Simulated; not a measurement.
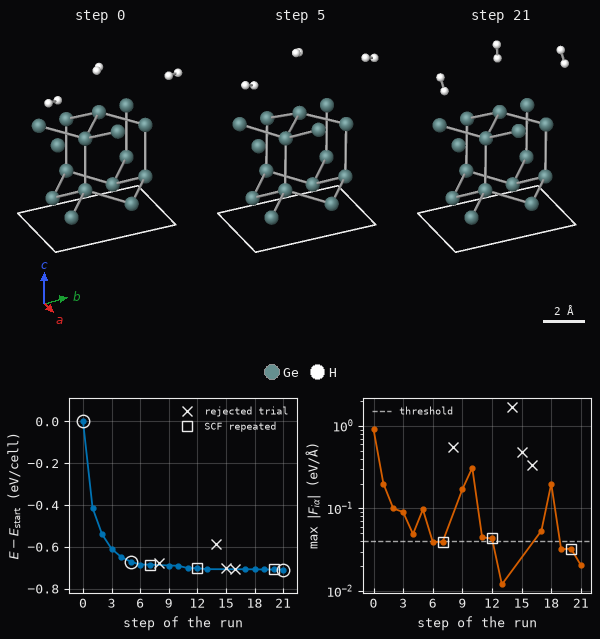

Frames of a constrained relaxation of a slab of composition Ge$_{4}$H (cut from the Fd-3m phase), marked on the history of the run. Style: ball-and-stick. Shown: the cell of the calculation, outlined in the plane, without the vacuum (origin shifted), slightly off an axis.

Case: 2 H2 a cell, flat, over a top Ge site. The slab is the (1 1 1) face of Ge with H2 on it. 8 atoms are held fixed.

All numbers below come from DFT PBE+D3(BJ), scalar-relativistic, plane waves, PAW. Settings: plane-wave cutoff 420 eV; k-point mesh 3 × 3 × 1; occupations gaussian; smearing width 0.1 eV; no spin polarisation; dipole correction; atoms relaxed in a fixed cell; force threshold 0.04 eV/Å; at most 100 steps.

What happens along the run?

Over 14 accepted moves (21 points after the start) the energy falls by 0.709 eV per cell of the calculation. Largest force component left free by the constraints: 0.91 eV/Å at the start, 0.021 eV/Å at the end. The line search rejected the trial steps at points 8, 14, 15, 16 of the run, counted from 0. 3 steps only repeated the SCF at the same geometry. The forces were under the threshold at step 6 (counted from 0), but the run went on from there. The largest moves, 1.43 Å, are those of H atoms. Largest moves by element: H 1.43 Å, Ge 0.07 Å. The lattice vectors keep their values. Some distances before and after: Ge–Ge 2.592 → 2.599 Å. The run took 10 min on 4 threads of Arm Neoverse V2, with other jobs on the host, peak memory 3.4 GiB. From step 0 to 5: H atoms move most (0.98 Å), energy −0.670 eV per cell of the calculation. From step 5 to 21: an H atom moves most (0.70 Å), energy −38.2 meV per cell of the calculation.

```
step  E − E(0), meV/atom  largest force component, eV/Å                         note
   0                0.00                         0.9061                             
   1              -20.67                         0.1994                             
   2              -26.99                         0.0998                             
   3              -30.47                         0.0902                             
   4              -32.41                         0.0489                             
   5              -33.52                         0.0972                             
   6              -34.23                         0.0393                             
   7              -34.23                         0.0395  same geometry, SCF repeated
   8              -33.79                         0.5488                     rejected
   9              -34.45                         0.1704                             
  10              -34.50                         0.3102                             
  11              -35.08                         0.0446                             
  12              -35.08                         0.0433  same geometry, SCF repeated
  13              -35.33                         0.0120                             
  14              -29.30                         1.7014                     rejected
  15              -35.11                         0.4770                     rejected
  16              -35.19                         0.3357                     rejected
  17              -35.34                         0.0536                             
  18              -35.36                         0.1988                             
  19              -35.40                         0.0319                             
  20              -35.40                         0.0327  same geometry, SCF repeated
  21              -35.43                         0.0205
```

Limits of the set-up: the periodic images lie only 8.1 Å apart, so the values are limited by the cell's size.
